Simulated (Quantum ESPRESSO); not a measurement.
# Projected density-of-states run, with input and output: FeO₂ (part 3 of 3)

FeO₂ (R-3m, 3 atoms in the cell); Kohn-Sham DFT of a periodic cell, PBEsol, DFT+U, GBRV 1.5 PBEsol, spin-polarised (Quantum ESPRESSO 7.5); cutoff 761.92 eV, 6×6×6 k-mesh, fermi-dirac of 0.05 eV, collinear spins. The structure derives from a Materials Project entry.

Log, continued:
```
          k =-0.2358-0.1362 0.2390 (  1818 PWs)   bands (ev):

   -80.8974 -47.1209 -47.0835 -47.0707 -12.7720 -11.2110   1.0615   1.4916
     1.6253   3.1697   3.8457   4.6626   7.3697   7.6164   8.2477   8.7616
     9.0485  13.4729  15.7309  18.9445  21.6075  23.0430  24.1128  26.2653

          k =-0.2358 1.2255 0.0000 (  1821 PWs)   bands (ev):

   -80.8951 -47.1172 -47.1053 -47.0797 -12.3118 -11.2779   0.9149   1.3265
     1.7414   2.8247   3.0829   4.6461   7.7061   7.8195   8.0155   8.4069
     8.8003  15.0619  16.6867  20.0449  20.0543  21.2821  24.1115  24.6331

          k =-0.2358 0.9531 0.0478 (  1820 PWs)   bands (ev):

   -80.8929 -47.1249 -47.1133 -47.0910 -11.7422 -11.4098   0.4393   1.0881
     1.9065   2.5926   3.1895   4.0128   7.5084   7.7783   8.0217   8.5323
     8.8674  16.8389  17.7066  18.6576  19.9766  21.5742  21.7248  24.8553

          k =-0.2358 0.6808 0.0956 (  1816 PWs)   bands (ev):

   -80.8929 -47.1249 -47.1133 -47.0910 -11.7644 -11.3869   0.4530   1.1571
     1.9383   2.5461   3.1036   3.9590   7.5217   7.7686   8.0387   8.6285
     8.8392  16.4102  18.2624  18.8535  19.7439  20.6988  22.6470  24.4854

          k = 0.9434 0.5447-0.2390 (  1820 PWs)   bands (ev):

   -80.8944 -47.1178 -47.1150 -47.0785 -12.1253 -11.3228   0.5505   1.2125
     1.8499   3.0259   3.1450   4.4593   7.3624   7.8462   8.0110   8.5312
     9.0102  15.2537  16.7827  19.5158  20.4123  20.6510  24.3707  24.7557

          k = 0.9434 0.2723-0.1912 (  1823 PWs)   bands (ev):

   -80.8929 -47.1249 -47.1133 -47.0910 -11.7427 -11.4079   0.3840   1.0826
     1.9125   2.5527   3.2784   4.0634   7.4944   7.7739   8.0150   8.5602
     8.8792  16.5996  17.6584  18.8251  19.6538  21.0398  22.8585  24.7972

          k = 0.9434-0.0000-0.1434 (  1822 PWs)   bands (ev):

   -80.8921 -47.1131 -47.1131 -47.1121 -11.4977 -11.4977   0.9594   0.9757
     1.0651   2.9577   3.3152   3.3486   7.4604   8.0011   8.0053   8.6074
     8.6616  18.2620  18.5672  18.6702  19.4635  20.4847  21.0436  24.5894

          k = 0.7075 0.4085-0.1434 (  1833 PWs)   bands (ev):

   -80.8929 -47.1336 -47.1132 -47.0824 -11.6346 -11.5145  -0.0279   1.3179
     2.0713   2.8328   3.2514   3.9784   7.2825   7.7186   7.9145   8.7200
     9.1642  16.2029  17.1507  18.5394  19.7325  21.2526  23.9360  24.5958

          k =-0.0000 0.0000 0.2868 (  1831 PWs)   bands (ev):

   -80.8988 -47.1234 -47.0668 -47.0668 -13.0341 -11.2006   1.3467   1.3467
     1.4926   4.1164   4.2726   4.2726   7.2303   7.2303   8.2791   9.2535
     9.2535  12.8900  14.6062  18.3074  23.5490  23.5490  25.1968  27.2991

          k =-0.0000 1.3616 0.0478 (  1818 PWs)   bands (ev):

   -80.8974 -47.1209 -47.0835 -47.0707 -12.7546 -11.2363   1.0280   1.5033
     1.7342   3.2781   3.8202   4.4435   7.3786   7.6194   8.2711   8.6461
     9.0631  14.1377  15.1966  18.9799  21.5542  23.8630  24.1822  24.8930

          k =-0.0000 1.0893 0.0956 (  1822 PWs)   bands (ev):

   -80.8944 -47.1178 -47.1150 -47.0785 -12.1211 -11.3285   0.5465   1.2613
     1.8553   2.9998   3.1372   4.4402   7.3745   7.8497   8.0174   8.4260
     9.0061  15.7408  16.4717  19.2954  20.5237  21.6321  22.8167  24.7670

          k = 1.1792 0.6808-0.1912 (  1826 PWs)   bands (ev):

   -80.8974 -47.1209 -47.0835 -47.0707 -12.7492 -11.2439   1.0306   1.5007
     1.7590   3.2668   3.8266   4.4147   7.3693   7.6170   8.2566   8.6953
     9.0603  14.2990  15.0012  18.9989  21.6457  23.5285  24.2043  24.8461

          k = 1.1792 0.4085-0.1434 (  1812 PWs)   bands (ev):

   -80.8951 -47.1172 -47.1053 -47.0797 -12.2994 -11.2930   0.8702   1.3223
     1.7378   2.9582   3.0719   4.6016   7.6988   7.8129   8.0133   8.3657
     8.8183  15.4690  16.1762  20.1050  20.1816  21.6725  23.2173  24.6591

          k = 0.0000 0.0000-0.4301 (  1834 PWs)   bands (ev):

   -80.8988 -47.1235 -47.0668 -47.0668 -13.0178 -11.2263   1.3498   1.3498
     1.6697   3.8654   4.2656   4.2656   7.2300   7.2300   8.2733   9.2571
     9.2571  13.7520  13.9052  18.1771  23.6300  23.6300  25.0365  27.3300

     the Fermi energy is     5.5396 ev

!    total energy              =    -314.37763375 Ry
     estimated scf accuracy    <          3.5E-10 Ry
     smearing contrib. (-TS)   =      -0.00174402 Ry
     internal energy E=F+TS    =    -314.37588973 Ry

     The total energy is F=E-TS. E is the sum of the following terms:
     one-electron contribution =    -261.17947374 Ry
     hartree contribution      =     139.41502939 Ry
     xc contribution           =     -43.04882818 Ry
     ewald contribution        =    -149.70858116 Ry
     Hubbard energy            =       0.14596397 Ry

     total magnetization       =     4.00 Bohr mag/cell
     absolute magnetization    =     4.18 Bohr mag/cell

     convergence has been achieved in  14 iterations

     Forces acting on atoms (cartesian axes, Ry/au):

     atom    1 type  1   force =    -0.00000000    0.00000000   -0.00000000
     atom    2 type  2   force =     0.00000000    0.00000000   -0.00857942
     atom    3 type  2   force =    -0.00000000   -0.00000000    0.00857942

     Total force =     0.012133     Total SCF correction =     0.000020

     Computing stress (Cartesian axis) and pressure

          total   stress  (Ry/bohr**3)                   (kbar)     P=      -35.51
  -0.00026921  -0.00000000  -0.00000000          -39.60       -0.00       -0.00
  -0.00000000  -0.00026921  -0.00000000           -0.00      -39.60       -0.00
   0.00000000  -0.00000000  -0.00018583            0.00       -0.00      -27.34

=------------------------------------------------------------------------------=
   JOB DONE.
=------------------------------------------------------------------------------=
```

File projwfc.out:
```
This program is part of the open-source Quantum ESPRESSO suite
     for quantum simulation of materials; please cite
         "P. Giannozzi et al., J. Phys.:Condens. Matter 21 395502 (2009);
         "P. Giannozzi et al., J. Phys.:Condens. Matter 29 465901 (2017);
         "P. Giannozzi et al., J. Chem. Phys. 152 154105 (2020);
          URL
     in publications or presentations arising from this work. More details at

     ./tmp/pwscf.save/

     IMPORTANT: XC functional enforced from input :
     Exchange-correlation= PBESOL
                           (   1   4  10   8   0   0   0)
     Any further DFT definition will be discarded
     Please, verify this is what you really want

     G-vector sticks info
     --------------------
     sticks:   dense  smooth     PW     G-vecs:    dense   smooth      PW
     Sum        1905     961    319                41175    14655    2815

     Using Slab Decomposition

     Check: negative core charge=   -0.000020

     Optimized tetrahedron method (read from file)
     [opt_tetra]  Optimized tetrahedron method is used.

     Calling projwave ....
     Subspace diagonalization in iterative solution of the eigenvalue problem:
     a serial algorithm will be used

  Problem Sizes
  natomwfc =           21
  nbnd     =           24
  nkstot   =          170
  npwx     =         1834
  nkb      =           44

     Atomic states used for projection
     (read from pseudopotential files):

     state #   1: atom   1 (Fe ), wfc  1 (l=0 m= 1)
     state #   2: atom   1 (Fe ), wfc  2 (l=1 m= 1)
     state #   3: atom   1 (Fe ), wfc  2 (l=1 m= 2)
     state #   4: atom   1 (Fe ), wfc  2 (l=1 m= 3)
     state #   5: atom   1 (Fe ), wfc  3 (l=2 m= 1)
     state #   6: atom   1 (Fe ), wfc  3 (l=2 m= 2)
     state #   7: atom   1 (Fe ), wfc  3 (l=2 m= 3)
     state #   8: atom   1 (Fe ), wfc  3 (l=2 m= 4)
     state #   9: atom   1 (Fe ), wfc  3 (l=2 m= 5)
     state #  10: atom   1 (Fe ), wfc  4 (l=0 m= 1)
     state #  11: atom   1 (Fe ), wfc  5 (l=1 m= 1)
     state #  12: atom   1 (Fe ), wfc  5 (l=1 m= 2)
     state #  13: atom   1 (Fe ), wfc  5 (l=1 m= 3)
     state #  14: atom   2 (O  ), wfc  1 (l=0 m= 1)
     state #  15: atom   2 (O  ), wfc  2 (l=1 m= 1)
     state #  16: atom   2 (O  ), wfc  2 (l=1 m= 2)
     state #  17: atom   2 (O  ), wfc  2 (l=1 m= 3)
     state #  18: atom   3 (O  ), wfc  1 (l=0 m= 1)
     state #  19: atom   3 (O  ), wfc  2 (l=1 m= 1)
     state #  20: atom   3 (O  ), wfc  2 (l=1 m= 2)
     state #  21: atom   3 (O  ), wfc  2 (l=1 m= 3)

[... projections at each k point ...]
Lowdin Charges:

     Atom #   1: total charge =  15.2351, s =  2.4448, p =  7.1206, d =  5.6696,
                 spin up      =   9.6505, s =  1.2412,
                 spin up      =   9.6505, p =  3.5831, pz=  1.1879, px=  1.1976, py=  1.1976,
                 spin up      =   9.6505, d =  4.8262, dz2=  0.9968, dxz=  0.9505, dyz=  0.9505, dx2-y2=  0.9642, dxy=  0.9642,
                 spin down    =   5.5845, s =  1.2036,
                 spin down    =   5.5845, p =  3.5375, pz=  1.1665, px=  1.1855, py=  1.1855,
                 spin down    =   5.5845, d =  0.8434, dz2=  0.0783, dxz=  0.1993, dyz=  0.1993, dx2-y2=  0.1833, dxy=  0.1833,
                 polarization =   4.0660, s =  0.0377, p =  0.0456, d =  3.9828,
     Atom #   2: total charge =   6.3501, s =  1.6982, p =  4.6519, d =  0.0000,
                 spin up      =   3.1591, s =  0.8580,
                 spin up      =   3.1591, p =  2.3011, pz=  0.8633, px=  0.7189, py=  0.7189,
                 spin up      =   3.1591, d =  0.0000, dz2=  0.0000, dxz=  0.0000, dyz=  0.0000, dx2-y2=  0.0000, dxy=  0.0000,
                 spin down    =   3.1910, s =  0.8402,
                 spin down    =   3.1910, p =  2.3508, pz=  0.8130, px=  0.7689, py=  0.7689,
                 spin down    =   3.1910, d =  0.0000, dz2=  0.0000, dxz=  0.0000, dyz=  0.0000, dx2-y2=  0.0000, dxy=  0.0000,
                 polarization =  -0.0319, s =  0.0177, p = -0.0496, d =  0.0000,
     Atom #   3: total charge =   6.3501, s =  1.6982, p =  4.6519, d =  0.0000,
                 spin up      =   3.1591, s =  0.8580,
                 spin up      =   3.1591, p =  2.3011, pz=  0.8633, px=  0.7189, py=  0.7189,
                 spin up      =   3.1591, d =  0.0000, dz2=  0.0000, dxz=  0.0000, dyz=  0.0000, dx2-y2=  0.0000, dxy=  0.0000,
                 spin down    =   3.1910, s =  0.8402,
                 spin down    =   3.1910, p =  2.3508, pz=  0.8130, px=  0.7689, py=  0.7689,
                 spin down    =   3.1910, d =  0.0000, dz2=  0.0000, dxz=  0.0000, dyz=  0.0000, dx2-y2=  0.0000, dxy=  0.0000,
                 polarization =  -0.0319, s =  0.0177, p = -0.0496, d =  0.0000,
     Spilling Parameter:   0.0023

=------------------------------------------------------------------------------=
   JOB DONE.
=------------------------------------------------------------------------------=
```

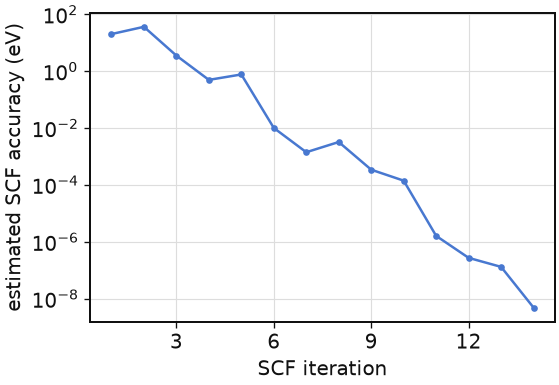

*Convergence of the self-consistent field: estimated SCF accuracy against the iteration.*

The field takes 14 iterations in all.

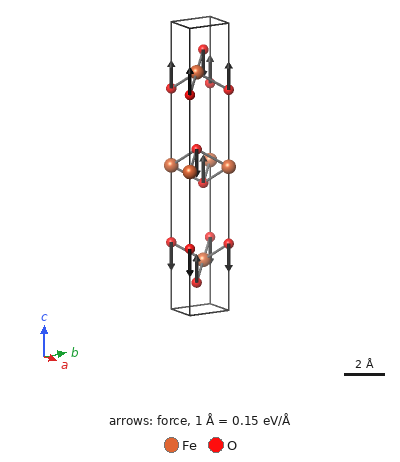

*Forces on the atoms as black arrows (ball-and-stick view of the cell 3 times as large as that of the calculation, set on its symmetry axes, seen slightly off an axis).*

The largest act on O2, O3 (0.22 eV/Å). Atoms are counted from 1 in the order of the input and aren't labelled in the picture. The geometry is not a stationary point of this energy.

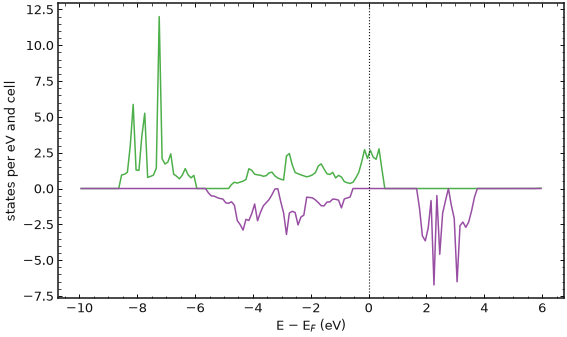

*Density of states from the levels on the mesh of the run, whose fine structure reflects that mesh, with energies from the Fermi level of the run (spin down drawn downwards).*

At the top of the window the curve may fall because the computed bands end.

The run was set up as follows.

Input:
```
&CONTROL
  calculation = 'scf'
  prefix = 'pwscf'
  outdir = './tmp'
  pseudo_dir = './pseudo'
  tprnfor = .true.
  tstress = .true.
  disk_io = 'low'
/
&SYSTEM
  ibrav = 0
  celldm(1) = 8
  nat = 3
  ntyp = 2
  ecutwfc = 56
  ecutrho = 448
  nbnd = 24
  occupations = 'smearing'
  smearing = 'fd'
  degauss = 0.00367493
  nspin = 2
  starting_magnetization(1) = 0.1875
  starting_magnetization(2) = 0
/
&ELECTRONS
  conv_thr = 6d-10
  electron_maxstep = 120
  mixing_beta = 0.3
/
ATOMIC_SPECIES
Fe    55.8450 fe_pbesol_v1.5.uspp.F.UPF
O     15.9990 o_pbesol_v1.2.uspp.F.UPF
CELL_PARAMETERS alat
  0.3533442776540   0.2040034138154   1.1624505003018
 -0.3533442776540   0.2040034138154   1.1624505003018
  0.0000000000000  -0.4080068276543   1.1624505003018
ATOMIC_POSITIONS crystal
Fe     0.5000000000    0.5000000000    0.5000000000
O      0.2320840000    0.2320840000    0.2320840000
O      0.7679160000    0.7679160000    0.7679160000
K_POINTS automatic
6 6 6 0 0 0
HUBBARD {ortho-atomic}
U Fe-3d 5.0
```

File nscf.in:
```
&CONTROL
  calculation = 'nscf'
  prefix = 'pwscf'
  outdir = './tmp'
  pseudo_dir = './pseudo'
  disk_io = 'low'
/
&SYSTEM
  ibrav = 0
  celldm(1) = 8
  nat = 3
  ntyp = 2
  ecutwfc = 56
  ecutrho = 448
  nbnd = 24
  occupations = 'tetrahedra_opt'
  nspin = 2
  starting_magnetization(1) = 0.1875
  starting_magnetization(2) = 0
/
&ELECTRONS
  conv_thr = 1d-08
  electron_maxstep = 120
  mixing_beta = 0.3
  startingwfc = 'random'
/
ATOMIC_SPECIES
Fe    55.8450 fe_pbesol_v1.5.uspp.F.UPF
O     15.9990 o_pbesol_v1.2.uspp.F.UPF
CELL_PARAMETERS alat
  0.3533442776540   0.2040034138154   1.1624505003018
 -0.3533442776540   0.2040034138154   1.1624505003018
  0.0000000000000  -0.4080068276543   1.1624505003018
ATOMIC_POSITIONS crystal
Fe     0.5000000000    0.5000000000    0.5000000000
O      0.2320840000    0.2320840000    0.2320840000
O      0.7679160000    0.7679160000    0.7679160000
K_POINTS automatic
9 9 9 0 0 0
HUBBARD {ortho-atomic}
U Fe-3d 5.0
```

File projwfc.in:
```
&PROJWFC
  prefix = 'pwscf'
  outdir = './tmp'
  filpdos = 'p'
  Emin = -9
  Emax = 16
  DeltaE = 0.05
/
```

Launched with:
```bash
OMP_NUM_THREADS=1 mpirun -n 2 pw.x -nk 2 -in pw.in > pw.out
OMP_NUM_THREADS=1 mpirun -n 2 pw.x -nk 2 -in nscf.in > nscf.out
OMP_NUM_THREADS=1 mpirun -n 1 projwfc.x -in projwfc.in > projwfc.out
```

Key numbers:

- outcome: converged
- space group (tolerance 0.01 Å): R-3m (166)
- electrons treated: 28
- free energy: −4277.3256 eV
- Fermi energy: 5.540 eV
- gap on the k-point mesh: none (metallic)
- net moment of the cell: 4.00 μB
- integrated absolute moment: 4.18 μB
- pressure: −3.55 GPa
- largest force (length of the vector): 0.221 eV/Å
- hardware: 2 threads of Intel Xeon (Sapphire Rapids), 32 GiB of memory available, shared host
- wall time: 2.1 min (CPU time 4.1 min)
- peak memory: 0.44 GiB

Points of doubt noted for this run: coarse mesh.
